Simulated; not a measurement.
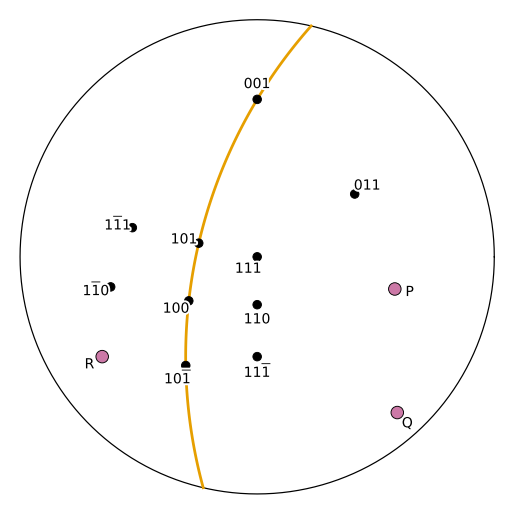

Crystal: LiMnO2, the end point of a relaxation with DFT, PAW plane waves, r2scan. Stereographic projection of plane normals (upper hemisphere) centred on (1 1 1). Geometry calculated from the standardised cell; symmetry tolerance 0.002 Å.

a = 2.798 Å, b = 4.646 Å, c = 5.695 Å, α = 90.00°, β = 90.00°, γ = 90.00°.

### Index the poles marked P, Q, R.

P is (0 1 0), 61.6° from the centre; Q is (0 1 −1), 82.9° from the centre; R is (1 −1 −1), 75.7° from the centre.

### Which zone does the coloured great circle trace?

The zone [0 1 0]: its poles satisfy k = 0.

### What is the angle between the normals of (1 1 1) and (1 −1 −1), and what are their d_hkl = 1/|g|?

75.7°; d = 2.209 Å and 2.209 Å.

The run behind this (8 atoms in its input) took 2.1 min of wall time on 2 threads of Intel Xeon Platinum 8488C (Sapphire Rapids), with a peak memory of 0.66 GiB. The host was shared, so the time is rough. The program was a development build.
